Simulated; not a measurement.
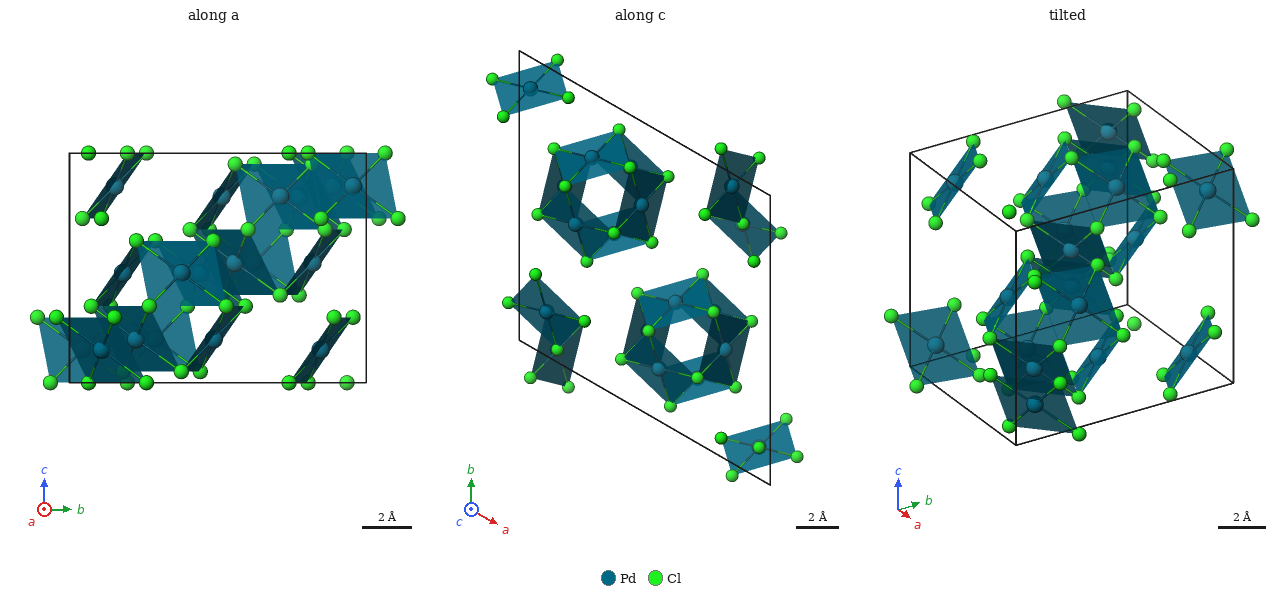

Drawn in the polyhedral manner and seen along the a axis, along the c axis and slightly off an axis. The conventional unit cell is outlined; an atom on or near a face, edge or corner is repeated at each equivalent position. A few atoms beyond the faces are included.

Cell constants: a = 14.10 Å, b = 14.10 Å, c = 9.45 Å, α = 90.00°, β = 90.00°, γ = 120.00°.

Treated as bonds: Cl–Pd up to 2.94 Å (cut-off distances).

The composition is PdCl2.

What kind of lattice is this?

Answer. Rhombohedral (trigonal R) lattice; the crystal system is trigonal.

To which atoms is each Pd bonded?

Answer. Each Pd has four Cl in a square planar arrangement at about 2.3 Å.

Is the bonded network molecular, chain-like, layered or three-dimensional?

Answer. The bonds build separate Pd6Cl12 groups.

Starting structure: a structure listed in the Materials Project. It is drawn as it came out of a relaxation with DFT PBE, scalar-relativistic, plane waves, PAW.

Time and hardware: the PBE cell relaxation behind this (18 atoms in its input) took 74 s of wall time on 4 threads of Intel Xeon 6975P-C (Granite Rapids), with a peak memory of 2.6 GiB. The host was shared with other jobs. The program was a development build.
